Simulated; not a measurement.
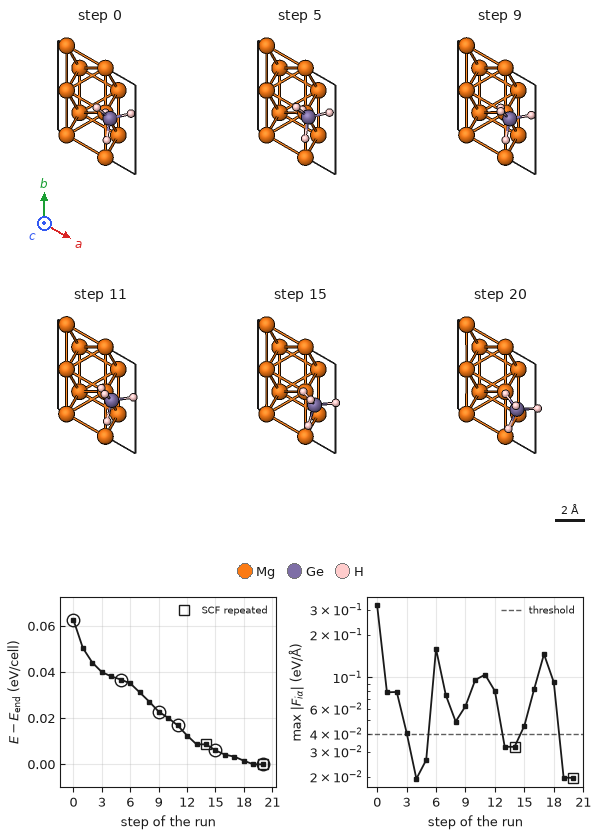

Frames of a constrained relaxation of a slab of composition Mg₁₆GeH₄ (cut from the P6_3/mmc phase), marked on the history of the run. The picture is a ball-and-stick view of the cell of the calculation, outlined in the plane, without the vacuum (origin shifted), seen along the c axis.

Case: 1 GeH4 a cell, inverted, over a top Mg site. The slab is the (0 0 1) face of Mg with GeH4 on it. 8 atoms are held fixed.

The calculation used an electronic-structure code, DFT PBE+D3(BJ), scalar-relativistic, plane waves, PAW. (plane-wave cutoff 420 eV; k-point mesh 4 × 4 × 1; occupations gaussian; smearing width 0.1 eV; no spin polarisation; dipole correction; atoms relaxed in a fixed cell; force threshold 0.04 eV/Å; at most 100 steps)

### What happens along the run?

An H atom moves most: 1.96 Å at 78° to the normal (+c side). Largest moves by element: H 1.96 Å, Ge 0.97 Å, Mg 0.01 Å. The cell stays as it was. Some distances before and after: H–Mg 2.270 → 2.852 Å, Mg–Mg 3.149 → 3.140 Å, Ge–H 1.550 → 1.544 Å. After 18 accepted moves (20 points after the start) the energy has fallen by 62.7 meV per cell of the calculation. The largest force component goes from 0.32 to 0.02 eV/Å. 2 steps only repeated the SCF at the same geometry. The forces were under the threshold at step 4 (counted from 0), but the run went on from there. From step 0 to 5: an H atom moves most (0.44 Å), energy −25.9 meV per cell of the calculation. From step 5 to 9: an H atom moves most (0.56 Å), energy −13.9 meV per cell of the calculation. From step 9 to 11: an H atom moves most (0.39 Å), energy −6.0 meV per cell of the calculation. From step 11 to 15: an H atom moves most (0.58 Å), energy −10.9 meV per cell of the calculation. From step 15 to 20: an H atom moves most (0.56 Å), energy −6.0 meV per cell of the calculation.

```json
{"step": "0", "E − E(0), meV/atom": "0.00", "largest force component, eV/Å": "0.3217", "note": ""}
{"step": "1", "E − E(0), meV/atom": "-0.58", "largest force component, eV/Å": "0.0785", "note": ""}
{"step": "2", "E − E(0), meV/atom": "-0.88", "largest force component, eV/Å": "0.0790", "note": ""}
{"step": "3", "E − E(0), meV/atom": "-1.08", "largest force component, eV/Å": "0.0409", "note": ""}
{"step": "4", "E − E(0), meV/atom": "-1.17", "largest force component, eV/Å": "0.0193", "note": ""}
{"step": "5", "E − E(0), meV/atom": "-1.23", "largest force component, eV/Å": "0.0262", "note": ""}
{"step": "6", "E − E(0), meV/atom": "-1.31", "largest force component, eV/Å": "0.1590", "note": ""}
{"step": "7", "E − E(0), meV/atom": "-1.50", "largest force component, eV/Å": "0.0750", "note": ""}
{"step": "8", "E − E(0), meV/atom": "-1.69", "largest force component, eV/Å": "0.0489", "note": ""}
{"step": "9", "E − E(0), meV/atom": "-1.90", "largest force component, eV/Å": "0.0627", "note": ""}
{"step": "10", "E − E(0), meV/atom": "-2.02", "largest force component, eV/Å": "0.0961", "note": ""}
{"step": "11", "E − E(0), meV/atom": "-2.18", "largest force component, eV/Å": "0.1046", "note": ""}
{"step": "12", "E − E(0), meV/atom": "-2.39", "largest force component, eV/Å": "0.0801", "note": ""}
{"step": "13", "E − E(0), meV/atom": "-2.57", "largest force component, eV/Å": "0.0324", "note": ""}
{"step": "14", "E − E(0), meV/atom": "-2.57", "largest force component, eV/Å": "0.0324", "note": "same geometry, SCF repeated"}
{"step": "15", "E − E(0), meV/atom": "-2.70", "largest force component, eV/Å": "0.0457", "note": ""}
{"step": "16", "E − E(0), meV/atom": "-2.78", "largest force component, eV/Å": "0.0828", "note": ""}
{"step": "17", "E − E(0), meV/atom": "-2.83", "largest force component, eV/Å": "0.1458", "note": ""}
{"step": "18", "E − E(0), meV/atom": "-2.91", "largest force component, eV/Å": "0.0924", "note": ""}
{"step": "19", "E − E(0), meV/atom": "-2.99", "largest force component, eV/Å": "0.0197", "note": ""}
{"step": "20", "E − E(0), meV/atom": "-2.99", "largest force component, eV/Å": "0.0196", "note": "same geometry, SCF repeated"}
```

Limits of the set-up: the periodic images lie only 6.3 Å apart, so the values are limited by the cell's size.

Cost: the PBE+D3(BJ) relaxation behind this (21 atoms in its input) needed 5.5 min of wall time on 4 threads of Intel Xeon 6975P-C (Granite Rapids), with a peak memory of 2.6 GiB. Command: `dft run input.yaml --threads 4 --pin off --max-ram 12288MiB --backend cpu --events-out ev --progress --plain --runs-dir out`. The host was shared with other jobs. The program was a development build.
